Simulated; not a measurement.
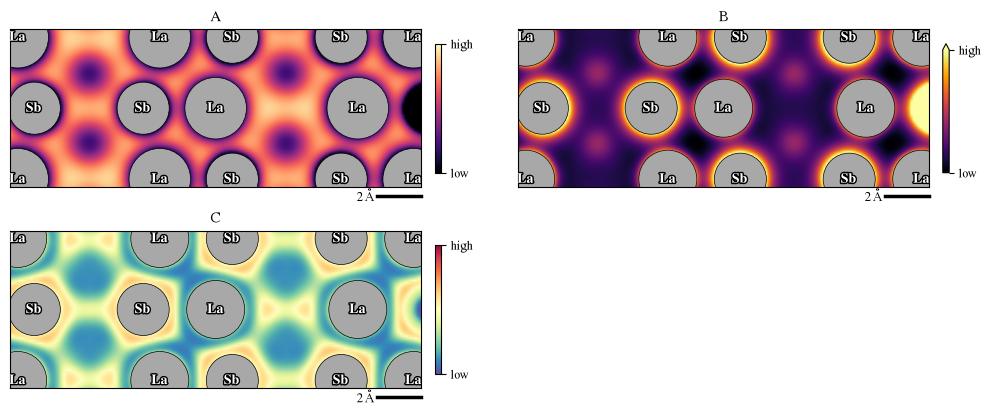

La2Sb: 3 fields on the (110) plane of the conventional cell, with unlabelled colour scales. Grey discs cover the atomic cores.

Space group I4/mmm.

Theory: DFT PBEsol, scalar-relativistic, plane waves, PAW.

Q: Match the panels to the quantities (electron localisation function, electrostatic potential energy of an electron and valence pseudo-density).

A: Panel A: electrostatic potential energy of an electron (low next to the atoms, rising into the space between them). Panel B: valence pseudo-density. Panel C: electron localisation function. From the grid: La–Sb (3.30 Å): the density is about 0.18 e/Å³ at the midpoint; the ELF peaks at about 0.55 in the valence shell of Sb, 1.3 Å from its nucleus, and drops to about 0.15 between the two atoms; no localised pair shows between them.

Cost: the PBEsol cell relaxation behind this (6 atoms in its input) needed 7.7 min (wall time) on 2 threads of AMD EPYC (Zen 3), with a peak memory of 1.3 GiB. The host was shared, so the time is rough. The program was a development build.
